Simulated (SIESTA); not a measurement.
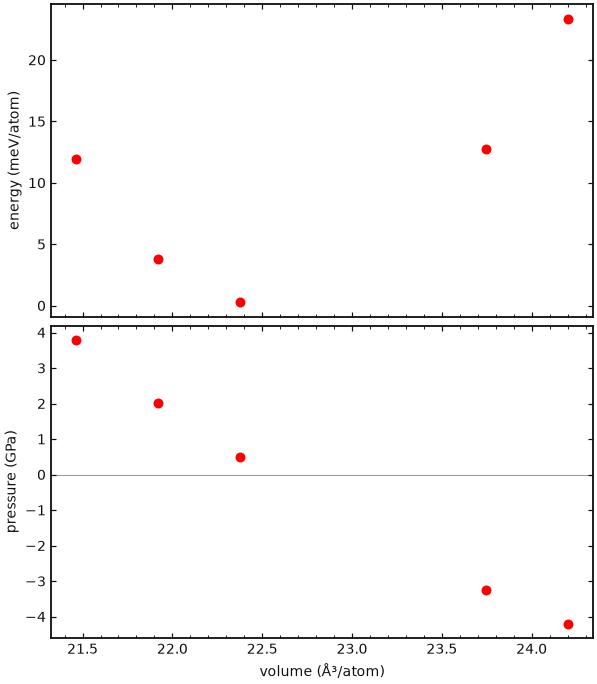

Plotted: energy and pressure against volume for Ge, space group P6_3/mmc (No. 194).

Cell as given: a = 3.998 Å, b = 3.998 Å, c = 6.599 Å, α = 90.00°, β = 90.00°, γ = 120.00°; 4 atoms.

How it was computed, with SIESTA 5.4.2: DFT in numerical atomic orbitals with pseudopotentials, no spin polarisation; energies at scaled volumes of the given cell, shape and fractions fixed, counted from the fit's minimum, third-order Birch-Murnaghan fit. Level: LDA.

```csv
setting,value
k mesh,8×8×4
occupations,Fermi–Dirac
smearing width,0.05 eV
potentials,"PseudoDojo 0.4 standard, converted to PSML, two zetas on semicore shells"
program settings,"basis DZP, mesh cutoff 800 Ry"
```

The points at volume 22.83 Å³/atom and 23.29 Å³/atom are left out of the plot. What values does the calculation give there?

```tsv
volume (Å³/atom)	energy (meV/atom)	pressure (GPa)
22.83	0.83	-0.87
23.29	5.09	-2.12
```

Note: mulliken charges mean little with such far-reaching orbitals; the atomic fractions, and in a volume scan the shape, are frozen while scaling, which makes layered, chain and framework solids too stiff.

Time and hardware: a run of the LDA equation of state behind this (4 atoms in its input) needed 12 min on one thread of Arm Neoverse V1. The host was shared, so the time is rough.
